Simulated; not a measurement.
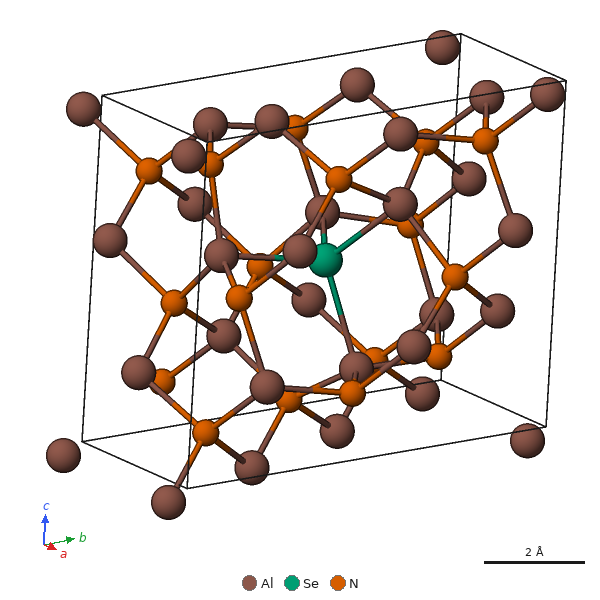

A ball-and-stick rendering, viewed slightly off an axis. One supercell is outlined, and atoms on its boundary appear in each equivalent place. The host is AlN, in a cell of 36 sites, and the cell is neutral.

Question: Describe the defect.

Answer: Selenium on a nitrogen site (a substitutional impurity). It is bonded to four Al in a tetrahedral arrangement at about 2.3 Å.

Electronic-structure method: DFT PBEsol, scalar-relativistic, plane waves, PAW. Parameters: plane waves up to 420 eV, Brillouin-zone sampling on a 2×2×2 mesh, Gaussian smearing of 0.02 eV, collinear spins.

Question: Does the cell have a net magnetic moment?

Answer: Yes, 1.0 μB in the cell.

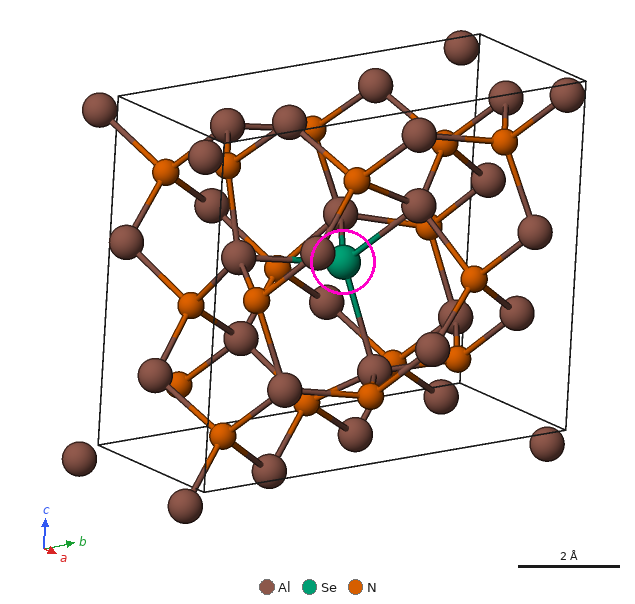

The same cell with a ring at the defect's site.

The atoms were relaxed in the host's cell with the program, DFT PBEsol, scalar-relativistic, plane waves, PAW.

Cost: the PBEsol relaxation behind this (36 atoms in its input) took 44 s on 8 threads of Arm Neoverse V1, with a peak memory of 1.1 GiB. The machine was shared with other jobs. The program was a development build.
